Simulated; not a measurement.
Input

```
crystal:
  lattice:
    - [2.8603189212, 0.0, 0.0]
    - [-1.4301594606, 2.4771088487, 0.0]
    - [0.0, 0.0, 6.753212973]
  atoms:
    - { symbol: Al, position: [0.0, 0.0, 0.207398852] }
    - { symbol: Al, position: [0.0, 0.0, 0.792601148] }
    - { symbol: O, position: [0.3333333333, 0.6666666667, 0.2931479054] }
    - { symbol: O, position: [0.6666666667, 0.3333333333, 0.0] }
    - { symbol: O, position: [0.3333333333, 0.6666666667, 0.7068520946] }
basis:
  ecutwfc: 520.0
kpoints:
  mp_grid: { grid: [9, 9, 4] }
hamiltonian:
  xc: lda
  dispersion: d3bj
scf:
  occupations: { method: gaussian, width: 0.05 }
output:
  forces: true
  stress: true
  eigenvalues: true
  write_density: true
  write_potential: true
  elf: true
  volumetric_format: npy
```

Run with:

```sh
dft run input.yaml --threads 1 --pin off --max-ram 2048MiB --backend cpu --events-out ev --progress --plain --runs-dir out
```

Below, planes, directions and counts refer to the conventional cell (a = 2.86 Å, b = 2.86 Å, c = 6.75 Å, α = 90.00°, β = 90.00°, γ = 120.00°).

Space group P-6m2; a structure from a database of computed crystals, not necessarily the ambient phase; changed on purpose from its base cell (shift of Al1 along [0 0 1], its symmetry partners moved alike: +0.075 A in the relaxed cell; c/a of the conventional cell at fixed volume 2.3610); not relaxed (largest force 1.8 eV/Å).

All numbers below come from DFT LDA+D3(BJ), scalar-relativistic, plane waves, PAW.

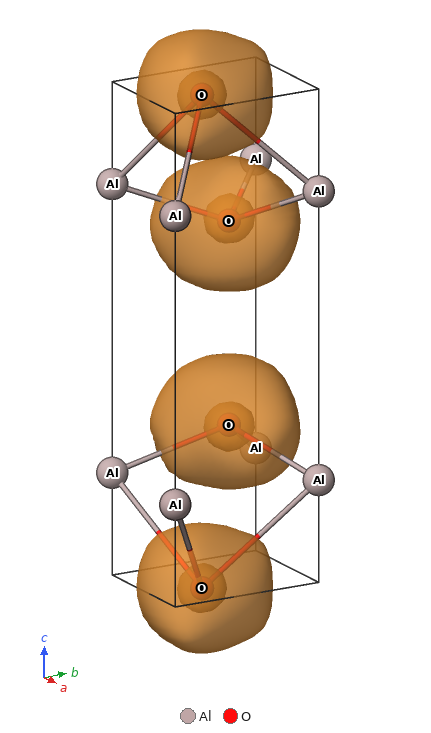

Al2O3. Isosurface of the ELF at 0.65 (orange), seen slightly off an axis. Core shells and regions of very low density are left out. Sticks mark near contacts.

In a PAW calculation such maps are meaningful between the atoms, not at the nuclei.

Question: Where are the electrons localised?

Answer: The ELF exceeds this value in two regions on O in which the atom's valence shell and bonds are merged and one region wrapped around O (its valence shell), counted in one cell of 5 atoms. Regions shared between cells count once.

Values along some short contacts:
Al–O (1.75 Å): the ELF peaks at about 0.85 in the valence shell of O, 0.7 Å from its nucleus, and is about 0.85 at the midpoint.

Question: Does the calculation make it a metal, or give it a gap?

Answer: It is gapped, with a Kohn–Sham gap of 4.6 eV on the k-point mesh (the band edges may lie off the mesh, which would make the gap smaller).

Time and hardware: the LDA+D3(BJ) single point behind this (5 atoms in its input) took 4.9 s of wall time on one thread of Intel Xeon Platinum 8259CL (Skylake/Cascade Lake), with a peak memory of 0.4 GiB. The host was shared, so the time is rough. The program was a development build.
